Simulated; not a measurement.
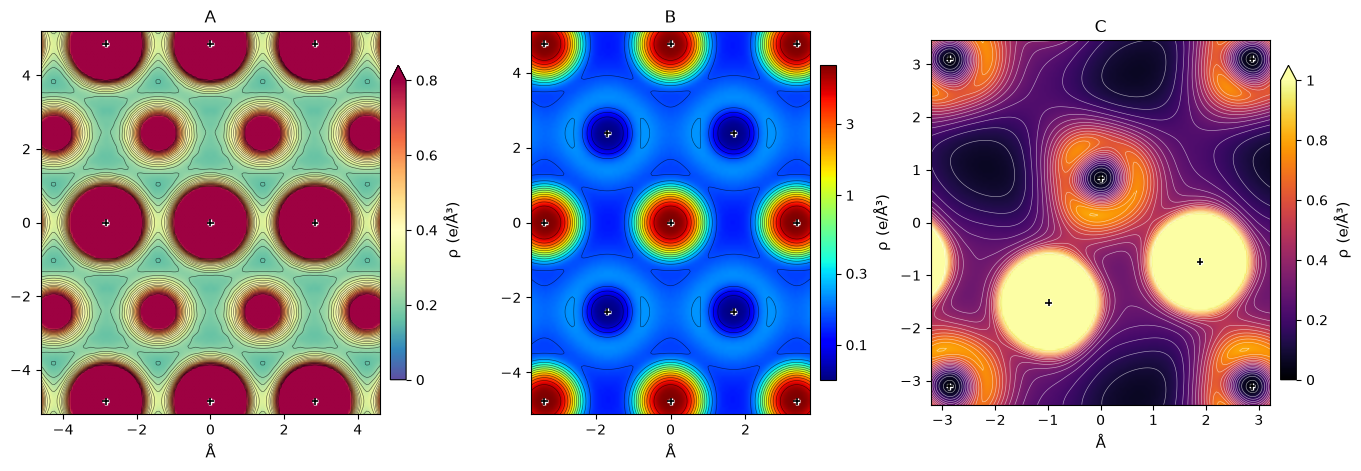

The valence electron density of 3 systems, each on a plane through atoms (crosses mark nuclei in the plane).

Theory: DFT r2SCAN, scalar-relativistic, plane waves, PAW.

System 1: PW, the (010) plane of the conventional cell. Space group Pnma.

```
P W
1.0
     5.73993    0.00000    0.00000
     0.00000    3.26529    0.00000
     0.00000    0.00000    6.20748
P W
4 4
Direct
  0.81448 0.75000 0.56749
  0.18552 0.25000 0.43251
  0.68552 0.25000 0.06749
  0.31448 0.75000 0.93251
  0.98621 0.75000 0.18735
  0.01379 0.25000 0.81265
  0.51379 0.25000 0.68735
  0.48621 0.75000 0.31265
```

System 2: ScAl, the (011) plane of the conventional cell. Space group Pm-3m; a cell that goes back to a database of computed crystals (as listed there, or changed since), not necessarily the ambient phase.

```cif
data_structure
_symmetry_space_group_name_H-M 'P 1'
_symmetry_Int_Tables_number 1
_cell_length_a 3.3703
_cell_length_b 3.3703
_cell_length_c 3.3703
_cell_angle_alpha 90.000
_cell_angle_beta 90.000
_cell_angle_gamma 90.000
_cell_volume 38.28
loop_
_atom_site_label
_atom_site_type_symbol
_atom_site_fract_x
_atom_site_fract_y
_atom_site_fract_z
_atom_site_occupancy
Sc1 Sc 0.50000 0.50000 0.50000 1
Al1 Al 0.00000 0.00000 0.00000 1
```

System 3: Au, the (010) plane of the conventional cell. Space group Cmcm; a cell that goes back to a database of computed crystals (as listed there, or changed since), not necessarily the ambient phase.

Question: Which map belongs to which system?

Answer: Panel A is system 3, Au: the plane holds Au. Au–Au (2.84 Å): ρ is about 0.31 e/Å³ halfway. Panel B is system 2, ScAl: the plane holds Sc and Al. Sc–Al (2.92 Å): ρ at the midpoint is about 0.16 e/Å³. Panel C is system 1, PW: the plane holds P and W. P–W (2.46 Å): ρ is about 0.5 e/Å³ halfway.

Cost: 3 timed runs behind this (r2SCAN single point; inputs of 2 to 8 atoms) took 25 s to 5.9 min of wall time each, on 1 to 2 threads of Intel Xeon at 2.5 GHz (Skylake/Cascade Lake). Launch command of the longest: `dft run input.yaml --threads 2 --pin off --max-ram 5120MiB --backend cpu --events-out ev --progress --plain --runs-dir out`. The hosts were shared, and the program was a development build.
